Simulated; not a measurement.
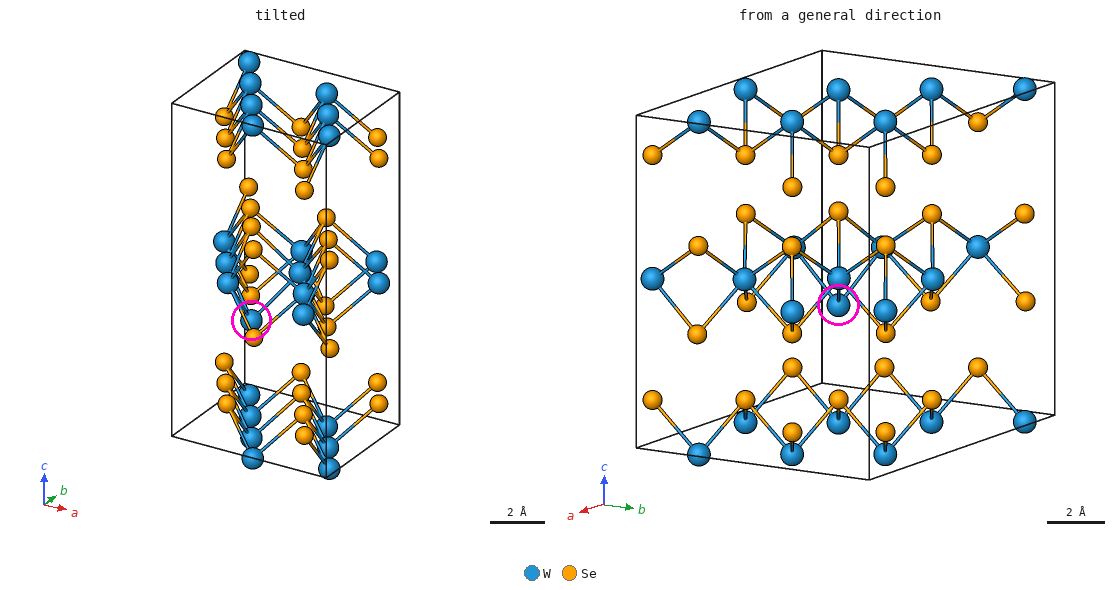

This ball-and-stick model is shown slightly off an axis and from a general direction. The supercell is drawn as a box. The host is WSe₂, in a cell of 42 sites, and the cell carries a charge of -1. A ring marks the defect's site.

**Identify the point defect.**

Tungsten on a selenium site (an antisite). It is bonded to three W in a trigonal pyramidal arrangement at about 2.6 Å. Some metal-metal contacts may not be counted.

The structure was taken from a structure listed in the Materials Project, repeated into a supercell with a point defect put in. Earlier steps of the study, as a rule a relaxation of our own, may have changed the cell and positions, so they can lie some per cent off the listed ones. It was set up as input for a calculation with the program.

The PBE+D3(BJ) relaxation behind this (42 atoms in its input) was stopped at its time limit after 10 min of wall time on 4 threads of Arm Neoverse V1, with a peak memory of 5.8 GiB. The machine was shared, and the program was a development build.
